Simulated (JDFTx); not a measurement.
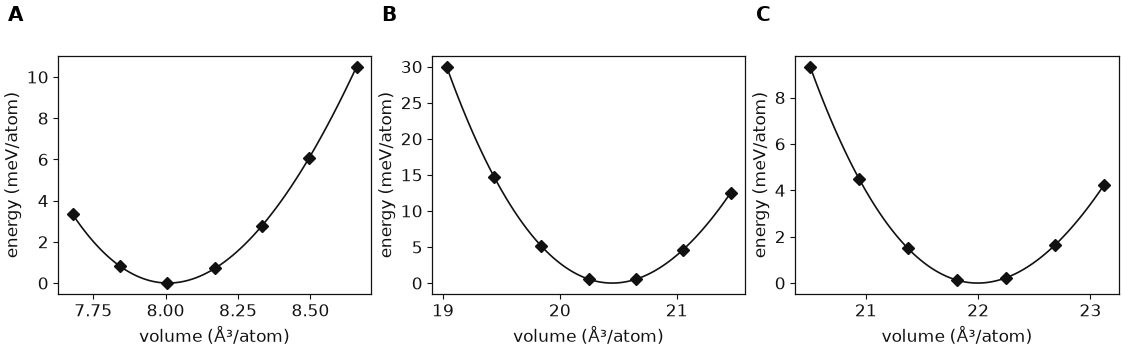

Each panel shows the energy against volume for one of these solids: AlP, F-43m (No. 216); LiF, Fm-3m (No. 225); NaCl, Fm-3m (No. 225).

How it was computed, with JDFTx 1.7.0 (patched build): plane-wave DFT, no spin polarisation; energies at scaled volumes of the given cell, shape and fractions fixed, counted from the fit's minimum, third-order Birch-Murnaghan fit. Level: PBEsol.

Which panel belongs to which solid?

Answer. A is LiF (energy from 0.00 meV/atom to 10.50 meV/atom, V0 8.009 Å³/atom, B0 73 GPa); B is AlP (energy from 0.53 meV/atom to 30.00 meV/atom, V0 20.45 Å³/atom, B0 86.7 GPa); C is NaCl (energy from 0.13 meV/atom to 9.32 meV/atom, V0 22 Å³/atom, B0 25.9 GPa).
